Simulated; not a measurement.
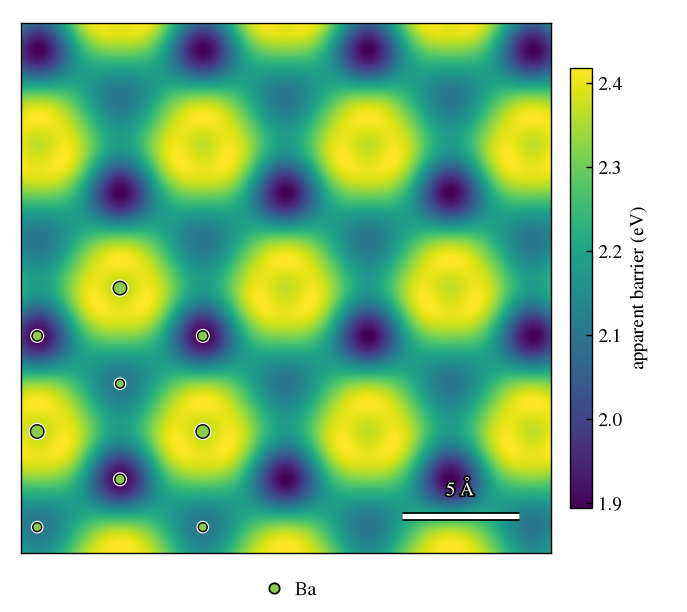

Map of the apparent barrier height, 0.952 eV Å² × (d ln I/dz)², 3.8 Å above Ba3Sr(111) (Fm-3m bulk, the cell from a database of computed structures, not from a measurement, 7 atomic planes (those closer than 0.6 Å count as one), 8 Å, Ba-terminated, slab composition Ba6Sr) at −0.25 V; lighter colours are higher.

Model: Tersoff–Hamann, s-wave tip, no tip–sample forces. Bias windows are sharp sums over the levels of the k mesh.

Level of theory: DFT PBEsol, scalar-relativistic, plane waves, PAW. Cutoff 420 eV, 12 × 12 k-points, Gaussian smearing 0.1 eV, dipole correction. The slab is a cut without reconstruction beyond its cell, at the source's lattice constants, with its lower half held fixed and the rest relaxed. No spin polarisation. The run warns that the functional's potential is rough in the thin density of the vacuum, where the tip is; weak contrasts and barriers may feel it.

Where is the apparent barrier highest and lowest, and over what range?

It is highest, 2.4 eV, over points 1.2 Å to the side of the top Ba atoms, and lowest, 1.9 eV, over the Ba atoms 1.4 Å below the top plane. The vacuum level lies 2.43 eV above zero bias.

Run times: of two timed runs behind this (inputs of 7 atoms), the shorter took 3.5 min of wall time and the longer 7.9 min, on one thread of Arm Neoverse V1. Of these: PBEsol relaxation, 3.5 min. The hosts were shared, so the times are rough. The program was a development build.
